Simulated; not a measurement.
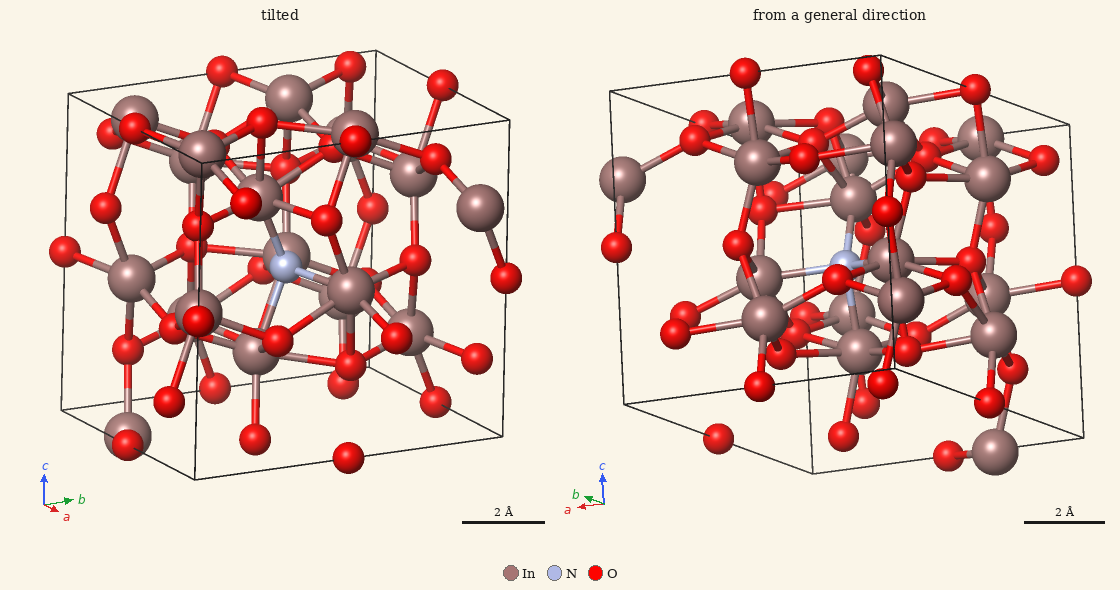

We look at a ball-and-stick model of the crystal slightly off an axis and from a general direction. The frame is the supercell; atoms at its boundary are shown with their periodic copies. The host is In$_{2}$O$_{3}$, in a cell of 40 sites, and the cell carries a charge of -1.

**What imperfection does the supercell contain?**

Nitrogen on an oxygen site (a substitutional impurity). It is bonded to four In at about 2.1 to 2.2 Å. Some metal-metal contacts may not be counted.

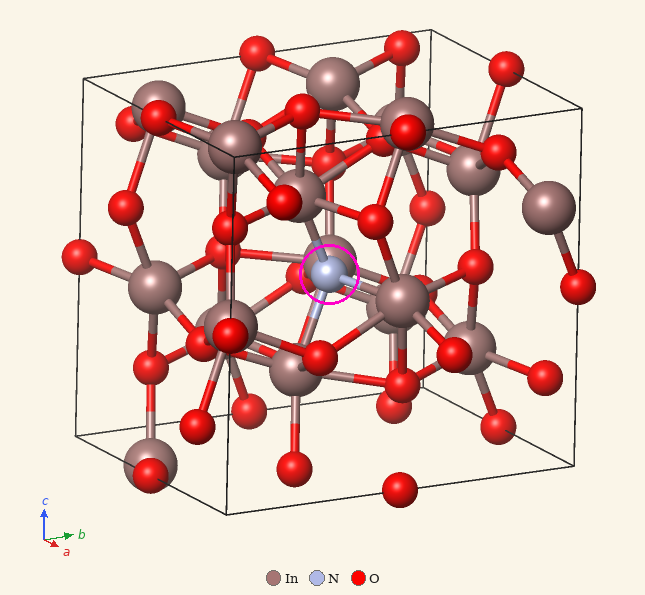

The same cell with a ring at the defect's site.

The atoms were relaxed in the host's cell with DFT PBE, scalar-relativistic, plane waves, PAW.

Run time: the PBE relaxation behind this (40 atoms in its input) took 1.9 min (wall time) on 4 threads of Arm Neoverse V1, with a peak memory of 1.8 GiB. The machine was shared with other jobs. The program was a development build.
